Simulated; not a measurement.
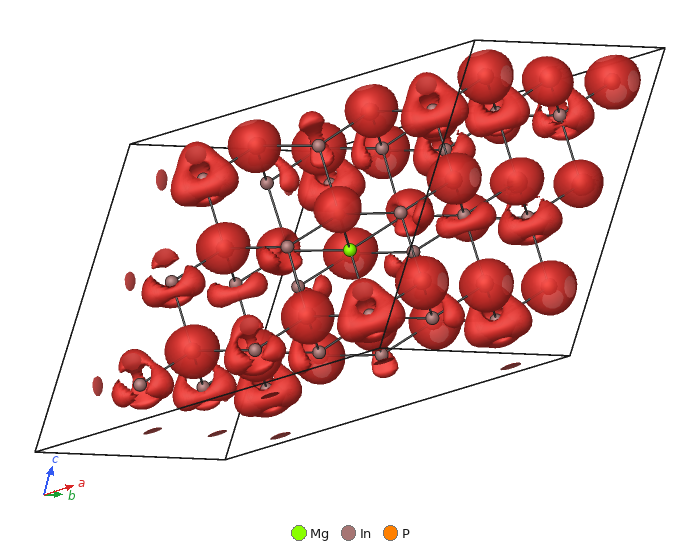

Mg on an indium site in InP (54-site supercell, relaxed). Density of the Kohn–Sham states between +0.66 and +0.72 eV from the Fermi level, scaled to one electron: red surface at 0.002 1/Å³, in the supercell (defect at the centre) seen at an oblique angle.

Host space group F-43m; k mesh 1×1×1 (Γ alone, too coarse to place levels well against the band edges), Gaussian smearing of 0.05 eV; spin-polarised. The defect started at one place with small seeded moments; other sites and spin states weren't tried.

These are results of an electronic-structure code, DFT PBE, scalar-relativistic, plane waves, PAW, not measurements.

Core electrons are frozen (PAW), so the fields are smoothed inside the atomic spheres.

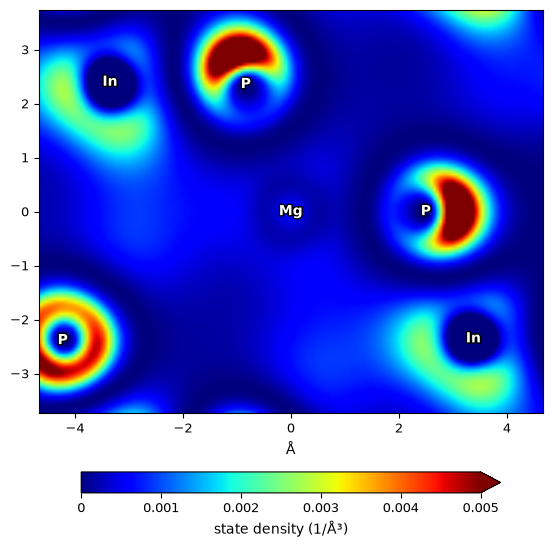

Also shown: a map on a plane through the defect site (centre) and two of its neighbours; periodic copies of the defect may show near the edges.

Is this a localised defect state, and where does it sit?

Answer. The summed density of these states is spread over much of the cell: under 10 % lies on the five atoms within 2.5 Å of the site, out of 54. Shares are sums over atomic cells sized by the Bader volumes. Projected on a minimal set of atomic orbitals, a measure other than the cells, its character is In 5s (55 %) and P 3s (40 %). The window holds 2 spin-orbitals, empty. The perfect supercell's gap on this k mesh is 0.7 eV (semilocal functionals narrow gaps, and a coarse mesh can miss the band edges).

Run times: 16 s (state densities), 4.2 s (perfect supercell) and 110 s (neutral defect), on 8 threads of Intel(R) Xeon(R) Platinum 8375C CPU @ 2.90GHz (Ice Lake), on a shared host.
